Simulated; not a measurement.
System: Si$_{16}$F (cell with a defect).

The calculation's input:

```
crystal:
  lattice:
    - [0.0, 0.0, 6.3650227274]
    - [7.7025612697, 1.0e-10, 0.0]
    - [-3.8512806349, 6.6706137337, 0.0]
  atoms:
    - { symbol: Si, position: [0.0629309403, 0.1666666667, 0.3333333333], spin: 0.077 }
    - { symbol: Si, position: [0.0629309403, 0.1666666667, 0.8333333333], spin: 0.077 }
    - { symbol: Si, position: [0.0629309403, 0.6666666667, 0.3333333333] }
    - { symbol: Si, position: [0.0629309403, 0.6666666667, 0.8333333333], spin: 0.077 }
    - { symbol: Si, position: [0.5629309403, 0.3333333333, 0.1666666667], spin: 0.077 }
    - { symbol: Si, position: [0.5629309403, 0.3333333333, 0.6666666667] }
    - { symbol: Si, position: [0.5629309403, 0.8333333333, 0.1666666667], spin: 0.077 }
    - { symbol: Si, position: [0.5629309403, 0.8333333333, 0.6666666667], spin: 0.077 }
    - { symbol: Si, position: [0.4370690597, 0.1666666667, 0.3333333333], spin: 0.077 }
    - { symbol: Si, position: [0.4370690597, 0.1666666667, 0.8333333333], spin: 0.077 }
    - { symbol: Si, position: [0.4370690597, 0.6666666667, 0.3333333333] }
    - { symbol: Si, position: [0.4370690597, 0.6666666667, 0.8333333333], spin: 0.077 }
    - { symbol: Si, position: [0.9370690597, 0.3333333333, 0.1666666667], spin: 0.077 }
    - { symbol: Si, position: [0.9370690597, 0.3333333333, 0.6666666667] }
    - { symbol: Si, position: [0.9370690597, 0.8333333333, 0.1666666667], spin: 0.077 }
    - { symbol: Si, position: [0.9370690597, 0.8333333333, 0.6666666667], spin: 0.077 }
    - { symbol: F, position: [0.25, 0.0, 0.0], spin: 0.077 }
  host:
    lattice:
      - [3.8512806348, 0.0, 0.0]
      - [-1.9256403174, 3.3353068669, 0.0]
      - [0.0, 0.0, 6.3650227274]
    atoms:
      - { symbol: Si, position: [0.3333333333, 0.6666666667, 0.0629309403] }
      - { symbol: Si, position: [0.6666666667, 0.3333333333, 0.5629309403] }
      - { symbol: Si, position: [0.3333333333, 0.6666666667, 0.4370690597] }
      - { symbol: Si, position: [0.6666666667, 0.3333333333, 0.9370690597] }
basis:
  ecutwfc: 420
  xc_grid: 2
kpoints:
  mp_grid: { grid: [3, 3, 3], shift: [0.0, 0.0, 0.0] }
hamiltonian:
  xc: pbe
scf:
  occupations: { method: gaussian, width: 0.02 }
output:
  forces: true
  stress: false
  eigenvalues: true
  populations: true
  charged_corrections:
    defect_position: [0.25, 0.0, 0.0]
    epsilon: [[12.6179, 0.0, 0.0], [0.0, 12.6179, 0.0], [0.0, 0.0, 13.7065]]
  write_density: true
  write_potential: true
  elf: true
  volumetric_format: npy
magnetization:
  spin_polarized: true
relax:
  adjacent_minimum: "off"
  f_tol: 0.025
  max_steps: 45
```

Command:

```sh
dft run input.yaml --threads 4 --pin off --max-ram 10240MiB --backend cpu --events-out ev --progress --plain --runs-dir out
```

The fields are those of the relaxed geometry.

The program warned that a starting moment wasn't kept; spin-polarised, but the moments vanished.

These are results of an electronic-structure code, DFT PBE, scalar-relativistic, plane waves, PAW, not measurements.

What will maps of the valence pseudo-density and electron localisation function show?

Si–Si (2.34 Å): ρ is about 0.57 e/Å³ halfway; the ELF peaks at about 0.95 between the atoms.
Si–F (2.52 Å): ρ at the midpoint is about 0.19 e/Å³; the ELF is about 0.15 at the midpoint: no localised pair shows between them.

Does the calculation make it a metal, or give it a gap?

It has no gap at the Fermi level at this level of theory.

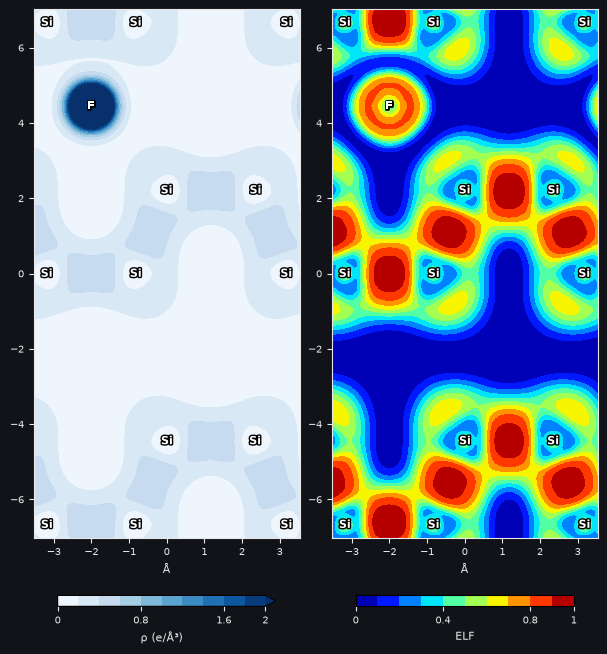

Computed valence pseudo-density and electron localisation function on the (011) plane of the calculation cell, in this order. 

Core electrons are frozen (PAW), and the valence fields are smoothed inside the atomic spheres.

Cost: the PBE relaxation behind this (17 atoms in its input) needed 20 s of wall time on 4 threads of Arm Neoverse V2, with a peak memory of 0.77 GiB. The machine was shared, and the program was a development build.
